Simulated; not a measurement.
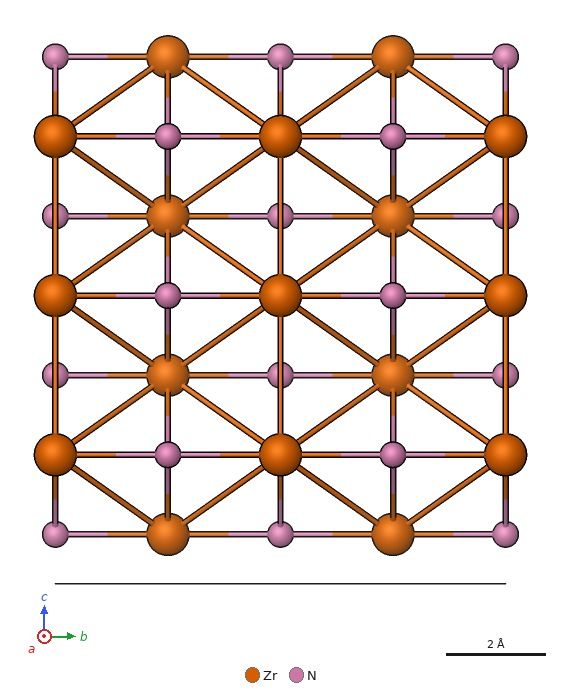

The starting point is a (1 1 0) slab of ZrN as cut from the relaxed bulk. The picture is a ball-and-stick view of the 2 × 2 repeat of the cell, outlined in the plane, without the vacuum, seen along the a axis.

Computed with an electronic-structure code, DFT PBEsol, scalar-relativistic, plane waves, PAW. Settings: plane-wave cutoff 420 eV; occupations gaussian; smearing width 0.1 eV; no spin polarisation. The k-mesh is chosen for each cell (11×8×21, 11×8×1).

Change: The atoms of the slab are relaxed at the bulk's in-plane cell.

Input file:
```yaml
crystal:
  lattice:
    - [3.2188796042, 0.0, 0.0]
    - [0.0, 4.5521831919, 0.0]
    - [0.0, 0.0, 24.6566388126]
  atoms:
    - { symbol: Zr, position: [0.5, 0.5, 0.3041777128] }
    - { symbol: "N", position: [0.5, 0.0, 0.3041777128] }
    - { symbol: Zr, position: [0.0, 0.0, 0.3694518086] }
    - { symbol: "N", position: [0.0, 0.5, 0.3694518086] }
    - { symbol: Zr, position: [0.5, 0.5, 0.4347259043] }
    - { symbol: "N", position: [0.5, 0.0, 0.4347259043] }
    - { symbol: Zr, position: [0.0, 0.0, 0.5] }
    - { symbol: "N", position: [0.0, 0.5, 0.5] }
    - { symbol: Zr, position: [0.5, 0.5, 0.5652740957] }
    - { symbol: "N", position: [0.5, 0.0, 0.5652740957] }
    - { symbol: Zr, position: [0.0, 0.0, 0.6305481914] }
    - { symbol: "N", position: [0.0, 0.5, 0.6305481914] }
    - { symbol: Zr, position: [0.5, 0.5, 0.6958222872] }
    - { symbol: "N", position: [0.5, 0.0, 0.6958222872] }
basis:
  ecutwfc: 420
kpoints:
  mp_grid: { grid: [11, 8, 1] }
hamiltonian:
  xc: pbesol
scf:
  occupations: { method: gaussian, width: 0.1 }
output:
  forces: true
  eigenvalues: true
relax:
  adjacent_minimum: "off"
  f_tol: 0.02
  max_steps: 60
efield:
  axis: 3
  dipole_correction: true
```

> What does the calculation give for the changed structure?

The surface energy (mean of the two faces) falls from 3.14 to 2.89 J/m². The top spacing, between the ZrN and ZrN planes, goes from 1.61 to 1.44 Å (−10.4 %), the bottom one (ZrN to ZrN) from 1.61 to 1.44 Å (−10.4 %). The top plane rumples by 0.05 Å. The cell stays as it was. The largest moves relative to the layer's centre, 0.14 Å, are those of Zr1 and Zr13. Zr1 goes along the normal (+c). Largest moves by element: Zr 0.14 Å, N 0.09 Å. Among the bonded contacts that change: Zr–Zr 3.219 → 3.055 to 3.285 Å, N–Zr 2.276 → 2.152 to 2.341 Å.

Drawn alike, the variant:

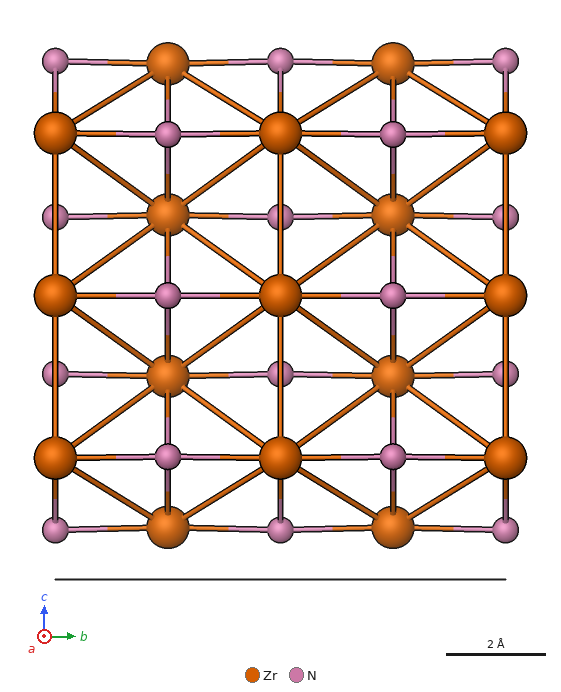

Wall time of the runs, where recorded: PBEsol single point (2 runs, 2 to 14 atoms), 19 s to 2 min each; PBEsol relaxation (14 atoms), 11 min. They ran on one thread (processor not recorded). This isn't a like-for-like benchmark. The program was a development build.
